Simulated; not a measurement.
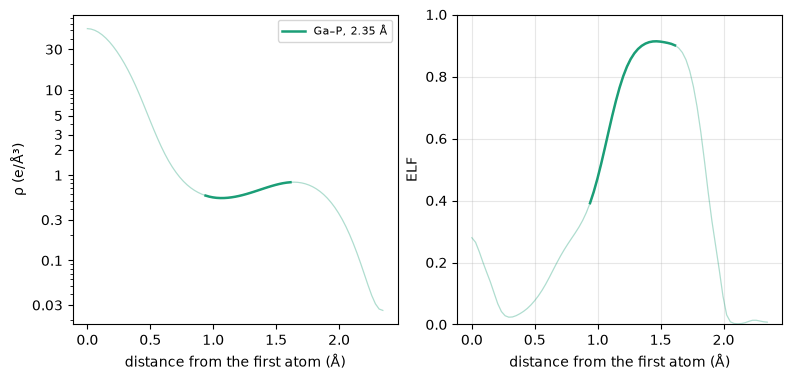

*GaP. Valence electron density and electron localisation function along straight lines between neighbouring atoms. Thin, pale parts lie inside the atomic spheres.*

Space group Imm2; computed pressure about 3 GPa in this cell.

Method: DFT PBE, scalar-relativistic, plane waves, PAW.

In a PAW calculation such maps are meaningful between the atoms, not at the nuclei.

```
Ga P
1.0
     0.00000   -2.72525   -2.72525
     0.00000    2.72525   -2.72525
     5.45050    0.00000    0.00000
Ga P
2 2
Direct
  0.50000 0.50000 0.49878
  0.00000 0.00000 0.99878
  0.00000 0.50000 0.25275
  0.50000 0.00000 0.75275
```

Question: What can be read from the curves?

Answer: Ga–P (2.35 Å): ρ is about 0.56 e/Å³ halfway; the ELF peaks at about 0.90 in the valence shell of P, 0.9 Å from its nucleus, and is about 0.75 at the midpoint.

Time and hardware: the PBE single point behind this (4 atoms in its input) took 3.2 s of wall time on 2 threads of AMD EPYC 9R45 (Zen 5), with a peak memory of 0.49 GiB. The host was shared, and the program was a development build.
